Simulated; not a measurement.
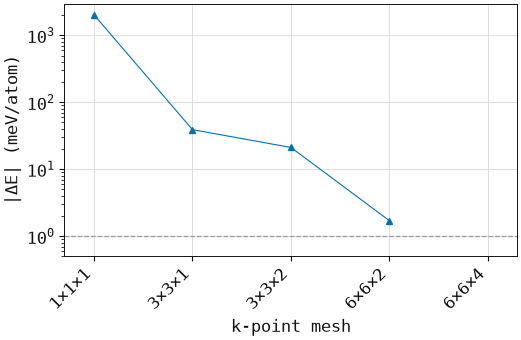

One cell, run at 5 values of the k-point mesh.
System: HgTe (P3_121, 6 atoms in the cell).
Method: DFT r2SCAN, scalar-relativistic, plane waves, PAW; cutoff 500 eV, Gaussian smearing of 0.02 eV.
ΔE is the free energy less its value at the densest setting, 6×6×4.
Dashed lines or grey bands mark the tolerance: 1 meV/atom.

Question: From which setting is the free energy converged to 1 meV/atom?

Answer: The free energy at the last setting but one, 6×6×2, is still more than 1 meV/atom from the densest setting's value, so the scan doesn't show it converged. It is off by 2000 meV/atom at 1×1×1, 21 meV/atom at 3×3×2 and 1.7 meV/atom at 6×6×2 (always above it). The system has a gap at this level.

Time and hardware: 5 timed runs behind this (r2SCAN single point; inputs of 6 atoms) needed 9 to 45 s of wall time each (median 15 s), on one thread of virtual AMD Turin (Zen 5). The hosts were shared, so the times are rough. The program was a development build.
